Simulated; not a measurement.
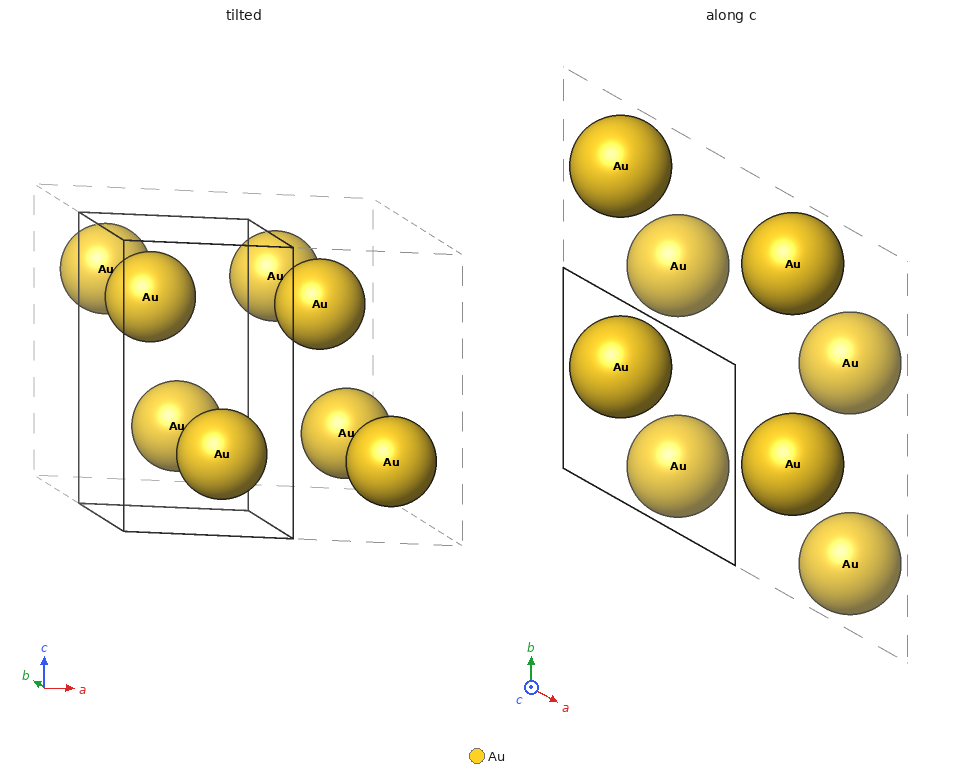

The figure gives a spheres-only picture of the atoms, viewed slightly off an axis and along the c axis. A 2×2×1 array of cells is drawn; the unit cell has the solid edges. Cell: a = 2.900 Å, b = 2.944 Å, c = 4.880 Å, α = 90.00°, β = 90.00°, γ = 119.51°.

What structure is drawn here?

The element is gold. Strictly the space group is Cmcm (No. 63, within 0.01 Å). It is a distorted form of a primitive hexagonal structure, space group P6_3/mmc (No. 194) within 0.25 Å: hexagonal close-packed (Mg type). The cell holds two atoms. Around each Au lie twelve Au in an anticuboctahedral arrangement at about 2.9 to 3.0 Å.

The cell started as a structure as deposited in the Crystallography Open Database. The cell was then strained or its atoms displaced on purpose. It was the input of a calculation with the program.

At this level of theory the cell isn't at rest (stretched, at -9 GPa), so its distances can differ from those at equilibrium, the more so the softer the solid.

Timing: the PBEsol single point behind this (2 atoms in its input) took 25 s on one thread of Arm Neoverse V2, with a peak memory of 0.55 GiB. The command was `dft run input.yaml --threads 1 --pin off --max-ram 2560MiB --backend cpu --events-out ev --progress --plain --runs-dir out`. The host was shared, and the program was a development build.
